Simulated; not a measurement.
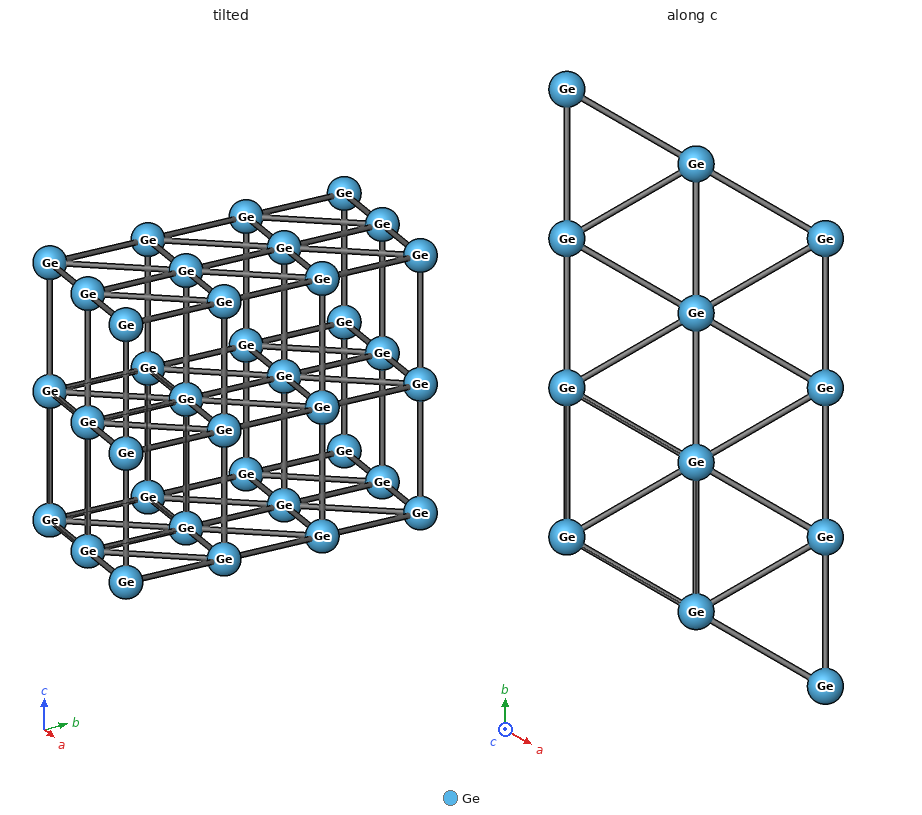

The crystal in a ball-and-stick representation, seen slightly off an axis and along the c axis. The structure is repeated 2×3×2 times; solid lines mark one conventional unit cell.

The element is germanium. Its lattice is primitive hexagonal, its space group P6/mmm (No. 191). Among the common structure types it is simple hexagonal. The cell holds one atom. The coordination shell of Ge holds eight Ge. The bonds build a three-dimensional framework.

Starting structure: a structure listed in the Materials Project, with elements exchanged, so it need not be a known form of the compound. The cell was then strained or its atoms displaced on purpose. A calculation with the program used it as input.

At this level of theory the cell isn't at rest (compressed, at 5 GPa), so its distances can differ from those at equilibrium, the more so the softer the solid.

The PBE single point behind this took 2.9 s (wall time) on one thread (processor not recorded). Command: `dft run input.yaml --threads 1 --pin off --max-ram 1331MiB --backend cpu --events-out ev --progress --plain --runs-dir out`. The program was a development build.
